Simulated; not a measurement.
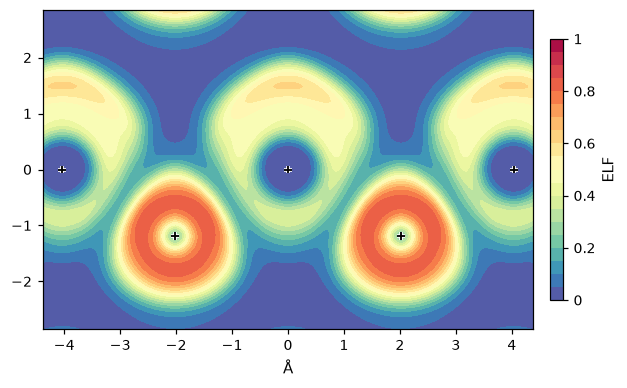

The electron localisation function on a plane through atoms (crosses mark nuclei in the plane).

Method: DFT PBE+D3(BJ), scalar-relativistic, plane waves, PAW.

Candidates:
A. HfTe₂ (slab), a = 3.89 Å, b = 3.89 Å, c = 59.44 Å, α = 90.00°, β = 90.00°, γ = 120.00°. 
B. PbO, a = 4.03 Å, b = 4.03 Å, c = 4.99 Å, α = 90.00°, β = 90.00°, γ = 90.00°. Space group P4/nmm.

Q: Which system is this?

A: Candidate B: PbO on the (010) plane of the conventional cell, which holds Pb and O. Pb–O (2.34 Å): the ELF peaks at about 0.85 in the valence shell of O, 0.6 Å from its nucleus, and drops to about 0.20 between the two atoms.

Run times: of two timed runs behind this (inputs of 4 to 9 atoms), the shorter took 33 s of wall time and the longer 57 s, on 2 to 4 threads of Arm Neoverse V1. The hosts were shared, so the times are rough. The program was a development build.
